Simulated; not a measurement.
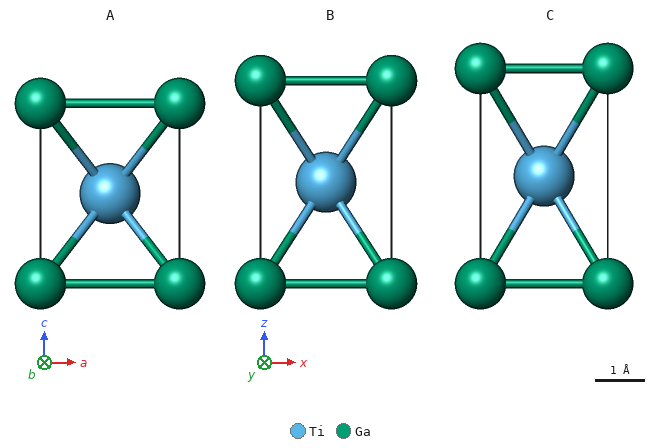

Frames of a one-coordinate scan of solid TiGa (P4/mmm). x, y and z are the Cartesian axes of the input. A ball-and-stick model of the cell of the calculation, seen along the b axis.

Level of theory: DFT PBE, scalar-relativistic, plane waves, PAW. (plane-wave cutoff 420 eV; k-point mesh 24 × 24 × 16; occupations gaussian; smearing width 0.15 eV; no spin polarisation). Energies (free energies at the smearing named) are counted from the relaxed crystal.

**Which coordinate changes from frame to frame?**

The ratio of the cell's length along z to its lengths across, counted as 1 for the reference, is changed at fixed volume (a c/a path), with the atoms kept at their fractional coordinates. In the frames the relative ratio is 0.92 (A), 1.10 (B), 1.20 (C). Their energies are 18.8 meV/atom, 29.4 meV/atom, 106.4 meV/atom.

Time and hardware: 5 of the runs behind this (PBE single point; inputs of 2 atoms) took 15 to 16 s of wall time each (median 15 s), on one thread (processor not recorded). The program was a development build.
